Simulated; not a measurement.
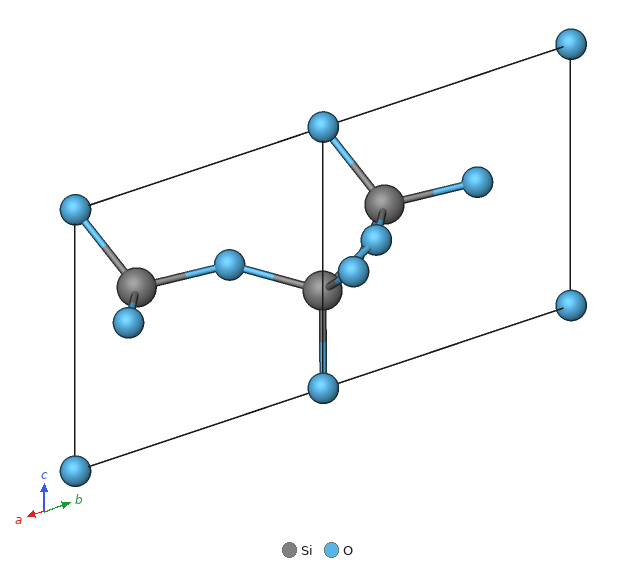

Shown here is a ball-and-stick view of the crystal, taken along [110]. One conventional unit cell is outlined, and atoms on its boundary appear in each equivalent place.

Lattice parameters: a = 8.93 Å, b = 5.03 Å, c = 5.03 Å, α = 90.00°, β = 124.26°, γ = 90.00°.

The composition is SiO2.

Q: Lattice type?

A: Base-centred monoclinic.

Q: What lies around O?

A: Two Si in a bent arrangement at about 1.6 Å.

Q: What lies around Si?

A: Four O in a tetrahedral arrangement at about 1.6 Å.

Q: How far does the bonding extend?

A: The bonds build a three-dimensional framework.

The cell started as a structure as deposited in the Crystallography Open Database. The cell was then strained or its atoms displaced on purpose. The program was used for an electronic-structure calculation on it.

At this level of theory the run's own cell isn't at rest (force components up to 1.5 eV/Å), so its distances can differ from those at equilibrium, the more so the softer the solid.

The PBE single point behind this (6 atoms in its input) took 10 s on one thread of Arm Neoverse V2, with a peak memory of 0.36 GiB. Command: `dft run input.yaml --threads 1 --pin off --max-ram 2560MiB --backend cpu --events-out ev --progress --plain --runs-dir out`. The host was shared, so the time is rough. The program was a development build.
